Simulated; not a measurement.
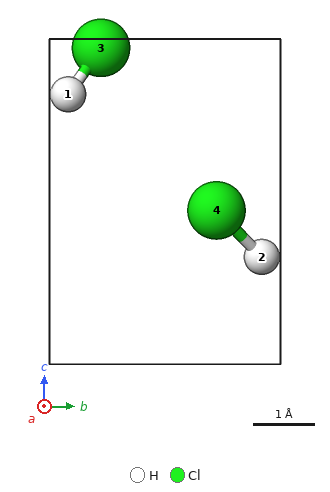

**Figure 1.** The structure as given in the input (ball-and-stick view of the cell of the calculation, along the a axis; atoms are numbered from 1 in the order of the input). Near neighbours in the crystal (not all of them lie inside the picture): H has 1 Cl at 1.05 to 1.25 Å; Cl has 1 H at 1.05 to 1.25 Å.

**Single-point calculation of HCl**

The run: single-point calculation of HCl (4 atoms in the cell). Method and program: DFT LDA, scalar-relativistic, plane waves, PAW, no spin polarisation.

The structure derives from an entry of the Crystallography Open Database. It belongs to a series of runs on one base structure; here: all Cl atoms moved +0.200 Å, as atom 3 towards its neighbour atom 1 (H) at 1.250 A. Figures and captions count atoms from 1; the log counts them from 0 in places.

### Input file
```yaml
crystal:
  lattice:
    - [2.9125, -2.5265, 0.0]
    - [2.9125, 2.5265, 0.0]
    - [0.0, 0.0, 5.373]
  atoms:
    - { symbol: H, position: [0.919, 0.081, 0.83] }
    - { symbol: H, position: [0.081, 0.919, 0.33] }
    - { symbol: Cl, position: [0.7770308294, 0.2229691706, -0.0271907751] }
    - { symbol: Cl, position: [0.2770308294, 0.7229691706, 0.4728092249] }
basis:
  ecutwfc: 420
kpoints:
  mp_grid: { grid: [6, 6, 4] }
hamiltonian:
  xc: lda
scf:
  occupations: { method: gaussian, width: 0.05 }
output:
  forces: true
  stress: true
  eigenvalues: true
```

Command:
```bash
dft run input.yaml --threads 1 --pin off --max-ram 1228MiB --backend cpu --events-out ev --progress --plain --runs-dir out
```

### Output
```
Engine: dft, x86_64-unknown-linux-gnu
Pseudopotentials: kind: paw
Pseudopotential: H, paw, valence charge 1, recommended cutoff 420 eV (normal), H.paw
Pseudopotential: Cl, paw, valence charge 7, recommended cutoff 420 eV (normal), Cl.paw
Functional definition: SPW92
  exchange = slater_x
  correlation = pw_c
Crystal: 4 atoms, lattice volume = 79.074 Å³
Basis set: ecut = 420 eV, 1561 PW (Γ)
Bands: 12, of which v1, the nominal top of the filled ones, is band 8 counted from 1 (7 counted from 0)
Symmetry: 2 space group operations
Space group: Cm (ITA 8), of the structure as read, at distance tolerance 4.3e-5 Å
k-points: 47 of 144 (time reversal used)
Non-local potential: H, projectors of the file, l = 0: 2, l = 1: 1
Non-local potential: Cl, projectors of the file, l = 0: 2, l = 1: 2, l = 2: 2
PAW form: soft (Blöchl's): semilocal exchange-correlation on the pseudo side does not see the compensation charge
PAW frozen core: Cl, regenerated for the run's functional, and the local potential with it (the file was generated under x = pbe(κ = 0.804, μ = 0.2195149727645171), c = pbe(β = 0.06672455060314922))
PAW one-centre angular grid: H, 110 points (default); XC on 64 Gauss nodes
PAW one-centre angular grid: Cl, 110 points (default); XC on 64 Gauss nodes
Initial density: superposition of atomic densities (neutral atoms: chi_scale 0, normalization atom), corrected by the library's trained network
Initial wavefunctions: pseudopotential atomic-orbital guess
Functional: x = slater, c = lda
SCF iter   1: F=—  HF=-2119.560880 eV  |F-HF|=—  |Δ(HF+E_count)|=         —  Δρ=6.50e-3  dr2=2.11e-2  ethr=1.77e-3  ⟨swp⟩=6.7  Hψ=4149  notcnv=0
preconditioner: auto → none  [insulator: Δε(μ)=5.499 eV  Ē_g=13.661 eV  σ=0.050 eV  W_gap=1.00  n_scr=14 (ndim 8)  ℏωp=16.7 eV  f_vac=0.053  D(μ)=0.00/eV (n_scr^D=0)  ε∞_Penn≈2.5]
SCF iter   2: F=—  HF=-2119.554564 eV  |F-HF|=—  |Δ(HF+E_count)|=   6.32e-3  Δρ=2.87e-3  dr2=3.12e-3  ethr=1.32e-4  ⟨swp⟩=2.2  Hψ=1197  notcnv=0
SCF iter   3: F=—  HF=-2119.553801 eV  |F-HF|=—  |Δ(HF+E_count)|=   7.62e-4  Δρ=5.52e-4  dr2=2.09e-4  ethr=1.95e-5  ⟨swp⟩=2.0  Hψ=934  notcnv=0
SCF iter   4: F=—  HF=-2119.553736 eV  |F-HF|=—  |Δ(HF+E_count)|=   6.56e-5  Δρ=9.60e-5  dr2=3.98e-6  ethr=1.31e-6  ⟨swp⟩=2.1  Hψ=850  notcnv=0
SCF iter   5: F=—  HF=-2119.553737 eV  |F-HF|=—  |Δ(HF+E_count)|=   9.50e-7  Δρ=2.94e-5  dr2=5.09e-7  ethr=2.49e-8  ⟨swp⟩=2.1  Hψ=916  notcnv=0
SCF iter   6: F=-2119.553737 eV  HF=-2119.553737 eV  |F-HF|=1.53e-8  |Δ(HF+E_count)|=   8.34e-8  Δρ=8.21e-6  dr2=3.56e-8  ethr=6.25e-10  ⟨swp⟩=6.1  Hψ=3122  notcnv=0
SCF 1 converged in 6 iterations: F = -2119.553737 eV  dr2 = 3.56e-8
  greatest PAW one-centre occupation: 0.910 electrons in one spin orbital (limit 2), on the Cl atom at site 2 (counted from 0), in its partial waves of l = 0
```

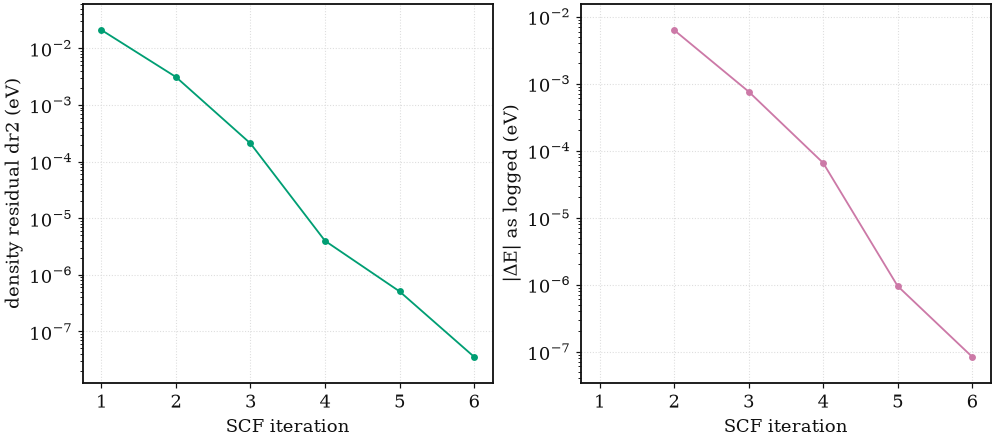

**Figure 2.** Convergence of the self-consistent field: density residual dr2 and size of the energy change against the SCF iteration. The residual falls at every step.

```
SCF converged after 6 iterations
Free energy (F): -2119.553737 eV
Harris-Foulkes:  -2119.553737 eV  (|F-HF|=1.53e-8)
Internal energy: -2119.553737 eV  (E = F + TS)
E sigma→0 (E₀):  -2119.553737 eV
Fermi energy:    0.970209 eV
--- Per-component energies (eV) ---
  E_band       = -111.681835
  E_kinetic    = 352.908794
  E_local      = -670.328679  (includes V_loc(G=0)·N_el)
  E_nonlocal   = 65.745134
  E_hartree    = 201.626744
  E_xc         = -228.651731
  E_vxc        = -264.839139  (∫ρ·V_xc dr)
  E_paw        = -1252.290592  (= ΣΔE_a)
  E_vpaw       = 1.581811  (= ΣTr[D̂ρ^β])
  E_aug_tail   = -0.002565  (compensation charges beyond the density's cutoff)
  E_ewald      = -588.941825
  E_core_change = 0.380983  (= ΣΔE_core)
  E_smearing   = -0.000000  (= −TS)
  E_closure    = 0.000000  (closes the sum)
  Σ components = -2119.553737   (vs F -2119.553737, Δ=0.00e0)
--- Forces (eV/Å), atoms counted from 1 ---
  atom   1  H     -0.00000000   -10.17461226   -10.79111721
  atom   2  H      0.00000000     1.39481764    -1.21702755
  atom   3  Cl     0.00000000    10.11254029    10.85729762
  atom   4  Cl    -0.00000000    -1.33279979     1.15085147
  max |Σ_I F_I| component: 5.41e-5 eV/Å
--- Stress (GPa, compression-positive) ---
       -0.922204       0.000000       0.000000
        0.000000      16.356261      13.620334
        0.000000      13.620333      17.258279
  P = ⅓ Tr σ = 10.8974 GPa (108.974 kbar)
--- Band table (eV; the first three rows and the last of 47) ---
  k-point 0: bands = ["-16.9026", "-15.6513", "-6.9042", "-5.9784", "-2.6502", "-2.2761", "-2.1686", "-1.8053", "3.7457", "5.8210", "6.6140", "7.4216"]
  k-point 1: bands = ["-16.8788", "-15.6849", "-6.8442", "-5.9694", "-2.7046", "-2.3661", "-2.2285", "-1.8550", "4.3707", "6.0716", "6.9865", "7.7027"]
  k-point 2: bands = ["-16.8537", "-15.7198", "-6.7804", "-5.9622", "-2.7531", "-2.5565", "-2.1625", "-1.9233", "5.3520", "6.0688", "7.6050", "8.2991"]
  k-point 46: bands = ["-16.6988", "-15.5108", "-6.8304", "-6.2026", "-3.1926", "-3.0164", "-2.9911", "-2.6385", "5.5107", "6.8049", "7.6170", "7.9744"]
```

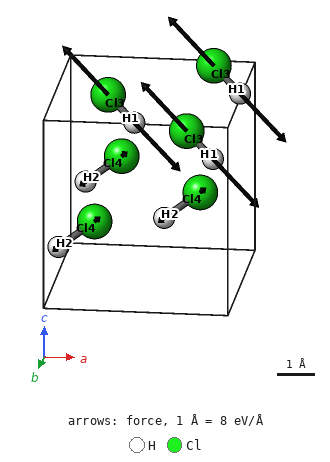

**Figure 3.** Forces on the atoms as black arrows (ball-and-stick view of the cell 2 times as large as that of the calculation, set on its symmetry axes, seen at an oblique angle; atoms are numbered from 1 in the order of the input). The largest act on Cl3 (14.84 eV/Å); H1 (14.83 eV/Å). The geometry is not a stationary point of this energy.

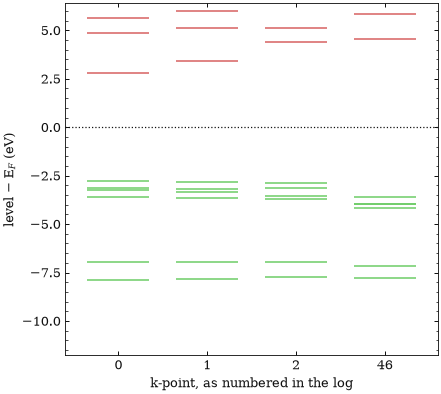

**Figure 4.** Kohn–Sham levels near the Fermi level (dotted) at the few k-points that the log prints; levels within 0.02 eV of each other stand side by side. Among these points the highest filled and lowest empty levels are 5.55 eV apart, which is the gap on the mesh.

### Summary

| quantity | value |
| --- | --- |
| outcome | converged |
| space group (tolerance 0.01 Å) | Cm (8) |
| electrons treated | 16 |
| free energy | −2119.5537 eV |
| Fermi energy | 0.970 eV |
| gap on the k-point mesh | 5.55 eV |
| pressure | 10.90 GPa |
| largest force (length of the vector) | 14.837 eV/Å |
| hardware | 1 thread of an x86-64 CPU, shared host |
| wall time | 4.2 s |
| peak memory | 0.36 GiB |
